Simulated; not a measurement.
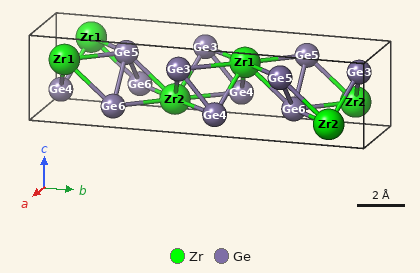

Figure 1. The structure as given in the input (ball-and-stick view of the cell 2 times as large as that of the calculation, set on its symmetry axes, seen slightly off an axis; atoms are numbered from 1 in the order of the input). Near neighbours in the crystal (not all of them lie inside the picture): Zr has 10 Ge at 2.78 to 3.04 Å; Ge has 2 Ge at 2.48 Å and 6 Zr at 2.78 to 3.04 Å; Ge has 4 Ge at 2.67 Å and 4 Zr at 2.88 Å.

**From ZrGe$_{2}$ to ZrSi$_{2}$**

System: ZrGe$_{2}$ (Cmcm, 6 atoms in the cell).
Method of run 1: DFT PBEsol, scalar-relativistic, plane waves, PAW, no spin polarisation.
System of run 2: ZrSi$_{2}$ (Cmcm, 6 atoms in the cell).

On run 1: The structure was made by swapping elements on the sites of another compound; it need not be a known phase. On run 2: The structure derives from an entry of the Crystallography Open Database. Text and figures count atoms from 1; the logs count them from 0 in places.

**Input file, run 1**
```yaml
crystal:
  lattice:
    - [1.8929667389, -7.5043018789, 0.0]
    - [1.8929667389, 7.5043018789, 0.0]
    - [0.0, 0.0, 3.767908823]
  atoms:
    - { symbol: Zr, position: [0.8952826021, 0.1047173979, 0.75] }
    - { symbol: Zr, position: [0.1047173979, 0.8952826021, 0.25] }
    - { symbol: Ge, position: [0.5539585034, 0.4460414966, 0.75] }
    - { symbol: Ge, position: [0.4460414966, 0.5539585034, 0.25] }
    - { symbol: Ge, position: [0.2502317899, 0.7497682101, 0.75] }
    - { symbol: Ge, position: [0.7497682101, 0.2502317899, 0.25] }
basis:
  ecutwfc: 420
kpoints:
  mp_grid: { grid: [6, 6, 6] }
hamiltonian:
  xc: pbesol
scf:
  occupations: { method: gaussian, width: 0.1 }
output:
  forces: true
  stress: true
  eigenvalues: true
```

Launched with:
```bash
dft run input.yaml --threads 1 --pin off --max-ram 2560MiB --backend cpu --events-out ev --progress --plain --runs-dir out
```

Hardware: 1 thread of Intel Xeon (Sapphire Rapids), 192 GiB of memory available, shared host.

**Output, shortened to warnings, some set-up lines, iterations and results (run 1)**
```
Basis set: ecut = 420 eV, 2063 PW (Γ), FFT grids on a1+a2, a2, a3, exchange–correlation on 54×108×54 points (8 copies of the dense FFT grid, shifted against one another)
Symmetry: 8 space group operations
k-points: 52 of 216
Initial density: superposition of atomic densities (neutral atoms: chi_scale 0, normalization atom), corrected by the library's trained network
[...]
SCF iter   1: F=—  HF=-25275.409203 eV  |F-HF|=—  |Δ(HF+E_count)|=         —  Δρ=3.31e-3  dr2=1.34e-2  ethr=1.77e-3  ⟨swp⟩=6.0  Hψ=9745  notcnv=0
SCF iter   2: F=—  HF=-25275.407397 eV  |F-HF|=—  |Δ(HF+E_count)|=   1.81e-3  Δρ=1.76e-3  dr2=4.42e-3  ethr=1.67e-5  ⟨swp⟩=2.0  Hψ=4173  notcnv=0
SCF iter   3: F=—  HF=-25275.407342 eV  |F-HF|=—  |Δ(HF+E_count)|=   5.44e-5  Δρ=8.31e-4  dr2=1.40e-3  ethr=5.53e-6  ⟨swp⟩=1.3  Hψ=2414  notcnv=0
SCF iter   4: F=—  HF=-25275.407174 eV  |F-HF|=—  |Δ(HF+E_count)|=   1.68e-4  Δρ=1.90e-4  dr2=6.56e-5  ethr=1.75e-6  ⟨swp⟩=2.0  Hψ=2857  notcnv=0
SCF iter   5: F=—  HF=-25275.407172 eV  |F-HF|=—  |Δ(HF+E_count)|=   1.73e-6  Δρ=3.69e-5  dr2=2.93e-6  ethr=8.20e-8  ⟨swp⟩=2.0  Hψ=3694  notcnv=0
SCF iter   6: F=—  HF=-25275.407172 eV  |F-HF|=—  |Δ(HF+E_count)|=   2.93e-7  Δρ=1.56e-5  dr2=3.07e-7  ethr=3.66e-9  ⟨swp⟩=2.0  Hψ=4182  notcnv=0
SCF iter   7: F=-25275.407172 eV  HF=-25275.407172 eV  |F-HF|=4.38e-8  |Δ(HF+E_count)|=   2.50e-7  Δρ=6.40e-6  dr2=4.89e-8  ethr=1.25e-10  ⟨swp⟩=8.0  Hψ=9864  notcnv=0
SCF 1 converged in 7 iterations: F = -25275.407172 eV  dr2 = 4.89e-8
SCF converged after 7 iterations
Free energy (F): -25275.407172 eV
Harris-Foulkes:  -25275.407172 eV  (|F-HF|=4.38e-8)
Internal energy: -25275.399656 eV  (E = F + TS)
E sigma→0 (E₀):  -25275.403414 eV
Entropy (-TS):   -0.007516 eV (-1.253 meV/atom)
Fermi energy:    14.300798 eV
--- Per-component energies (eV) ---
  E_band       = -483.485279
  E_kinetic    = 1120.408404
  E_local      = -9595.908859  (includes V_loc(G=0)·N_el)
  E_nonlocal   = 1842.725299
  E_hartree    = 4105.757233
  E_xc         = -627.138909
  E_vxc        = -648.019645  (∫ρ·V_xc dr)
  E_paw        = -13715.598264  (= ΣΔE_a)
  E_vpaw       = -1414.196484  (= ΣTr[D̂ρ^β])
  E_aug_tail   = 0.001256  (compensation charges beyond the density's cutoff)
  E_ewald      = -8409.649002
  E_core_change = 4.003186  (= ΣΔE_core)
  E_smearing   = -0.007516  (= −TS)
  E_closure    = 0.000000  (closes the sum)
  Σ components = -25275.407172   (vs F -25275.407172, Δ=0.00e0)
--- Forces (eV/Å), atoms counted from 1 ---
  atom   1  Zr    -0.00000000     0.08139638    -0.00000000
  atom   2  Zr     0.00000000    -0.08139638     0.00000000
  atom   3  Ge    -0.00000000    -0.83145468     0.00000000
  atom   4  Ge     0.00000000     0.83145468    -0.00000000
  atom   5  Ge     0.00000000     0.06164732     0.00000000
  atom   6  Ge    -0.00000000    -0.06164732    -0.00000000
  max |Σ_I F_I| component: 1.11e-16 eV/Å
--- Stress (GPa, compression-positive) ---
       -0.136509      -0.000000       0.000000
       -0.000000       0.212671       0.000000
        0.000000       0.000000      -0.482124
  P = ⅓ Tr σ = -0.1353 GPa (-1.353 kbar)
```

For run 2 the input was changed thus:
```diff
-    - [1.8929667389, -7.5043018789, 0.0]
-    - [1.8929667389, 7.5043018789, 0.0]
-    - [0.0, 0.0, 3.767908823]
+    - [1.853, -7.3675, 0.0]
+    - [1.853, 7.3675, 0.0]
+    - [0.0, 0.0, 3.672]
-    - { symbol: Zr, position: [0.8952826021, 0.1047173979, 0.75] }
-    - { symbol: Zr, position: [0.1047173979, 0.8952826021, 0.25] }
-    - { symbol: Ge, position: [0.5539585034, 0.4460414966, 0.75] }
-    - { symbol: Ge, position: [0.4460414966, 0.5539585034, 0.25] }
-    - { symbol: Ge, position: [0.2502317899, 0.7497682101, 0.75] }
-    - { symbol: Ge, position: [0.7497682101, 0.2502317899, 0.25] }
+    - { symbol: Zr, position: [0.8946, 0.1054, 0.75] }
+    - { symbol: Zr, position: [0.1054, 0.8946, 0.25] }
+    - { symbol: Si, position: [0.5522, 0.4478, 0.75] }
+    - { symbol: Si, position: [0.4478, 0.5522, 0.25] }
+    - { symbol: Si, position: [0.2496, 0.7504, 0.75] }
+    - { symbol: Si, position: [0.7504, 0.2496, 0.25] }
```

Predict how the results change.

The total energies belong to different systems, so their difference says nothing on which is more stable or more accurate. The pressure goes from −0.14 to −2.72 GPa. The largest force goes from 0.831 to 0.223 eV/Å. The volume per atom goes from 17.84 to 16.71 Å³. The SCF takes 6 iterations against 7. The plane waves at Γ go from 2063 to 1963. On the same kind of shared host run 2 took about 0.5 times as long.

**Output, shortened to warnings, some set-up lines, iterations and results (run 2)**
```
Basis set: ecut = 420 eV, 1963 PW (Γ), FFT grids on a1+a2, a2, a3, exchange–correlation on 50×108×50 points (8 copies of the dense FFT grid, shifted against one another)
Symmetry: 8 space group operations
k-points: 52 of 216
Initial density: superposition of atomic densities (neutral atoms: chi_scale 0, normalization atom), corrected by the library's trained network
[...]
SCF iter   1: F=—  HF=-10747.774895 eV  |F-HF|=—  |Δ(HF+E_count)|=         —  Δρ=3.68e-3  dr2=2.39e-2  ethr=1.77e-3  ⟨swp⟩=6.1  Hψ=6780  notcnv=0
SCF iter   2: F=—  HF=-10747.771592 eV  |F-HF|=—  |Δ(HF+E_count)|=   3.30e-3  Δρ=1.92e-3  dr2=5.53e-3  ethr=5.99e-5  ⟨swp⟩=1.2  Hψ=1782  notcnv=0
SCF iter   3: F=—  HF=-10747.770912 eV  |F-HF|=—  |Δ(HF+E_count)|=   6.80e-4  Δρ=3.94e-4  dr2=2.33e-4  ethr=1.38e-5  ⟨swp⟩=2.2  Hψ=1730  notcnv=0
SCF iter   4: F=—  HF=-10747.770866 eV  |F-HF|=—  |Δ(HF+E_count)|=   4.61e-5  Δρ=6.71e-5  dr2=1.00e-5  ethr=5.83e-7  ⟨swp⟩=2.3  Hψ=2070  notcnv=0
SCF iter   5: F=—  HF=-10747.770858 eV  |F-HF|=—  |Δ(HF+E_count)|=   8.49e-6  Δρ=1.89e-5  dr2=4.96e-7  ethr=2.51e-8  ⟨swp⟩=2.2  Hψ=2065  notcnv=0
SCF iter   6: F=-10747.770857 eV  HF=-10747.770857 eV  |F-HF|=5.73e-9  |Δ(HF+E_count)|=   7.74e-8  Δρ=2.65e-6  dr2=1.12e-8  ethr=2.50e-10  ⟨swp⟩=8.2  Hψ=5852  notcnv=0
SCF 1 converged in 6 iterations: F = -10747.770857 eV  dr2 = 1.12e-8
SCF converged after 6 iterations
Free energy (F): -10747.770857 eV
Harris-Foulkes:  -10747.770857 eV  (|F-HF|=5.73e-9)
Internal energy: -10747.762401 eV  (E = F + TS)
E sigma→0 (E₀):  -10747.766629 eV
Entropy (-TS):   -0.008456 eV (-1.409 meV/atom)
Fermi energy:    12.605952 eV
--- Per-component energies (eV) ---
  E_band       = -126.295801
  E_kinetic    = 835.966717
  E_local      = -1529.835387  (includes V_loc(G=0)·N_el)
  E_nonlocal   = 265.039461
  E_hartree    = 525.595396
  E_xc         = -545.827577
  E_vxc        = -576.204082  (∫ρ·V_xc dr)
  E_paw        = -7795.430366  (= ΣΔE_a)
  E_vpaw       = -172.451029  (= ΣTr[D̂ρ^β])
  E_aug_tail   = 0.000071  (compensation charges beyond the density's cutoff)
  E_ewald      = -2503.728399
  E_core_change = 0.457684  (= ΣΔE_core)
  E_smearing   = -0.008456  (= −TS)
  E_closure    = 0.000000  (closes the sum)
  Σ components = -10747.770857   (vs F -10747.770857, Δ=0.00e0)
--- Forces (eV/Å), atoms counted from 1 ---
  atom   1  Zr     0.00000000    -0.13136176    -0.00000000
  atom   2  Zr     0.00000000     0.13136176     0.00000000
  atom   3  Si     0.00000000    -0.22267495    -0.00000000
  atom   4  Si     0.00000000     0.22267495     0.00000000
  atom   5  Si     0.00000000    -0.04976494    -0.00000000
  atom   6  Si     0.00000000     0.04976494     0.00000000
  max |Σ_I F_I| component: 3.47e-17 eV/Å
--- Stress (GPa, compression-positive) ---
       -2.926453       0.000000       0.000000
        0.000000      -2.572157      -0.000000
        0.000000      -0.000000      -2.655616
  P = ⅓ Tr σ = -2.7181 GPa (-27.181 kbar)
```

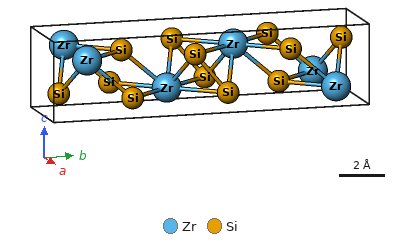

Figure 2. The input structure of run 2 (ball-and-stick view of the cell 2 times as large as that of the calculation, set on its symmetry axes, seen slightly off an axis).

**The two runs side by side**

| quantity | run 1 | run 2 |
| --- | --- | --- |
| outcome | converged | converged |
| free energy per atom (eV) | −4212.5679 | −1791.2951 |
| energy per atom, smearing taken to zero (eV) | −4212.5672 | −1791.2944 |
| gap on the mesh (eV) | 0.00 | 0.00 |
| pressure (GPa) | −0.14 | −2.72 |
| volume per atom (Å³) | 17.84 | 16.71 |
| largest force (eV/Å) | 0.831 | 0.223 |
| SCF iterations | 7 | 6 |
| irreducible k-points | 52 | 52 |
| plane waves at Γ | 2063 | 1963 |
| wall time (shared host) | 13 s | 6.5 s |
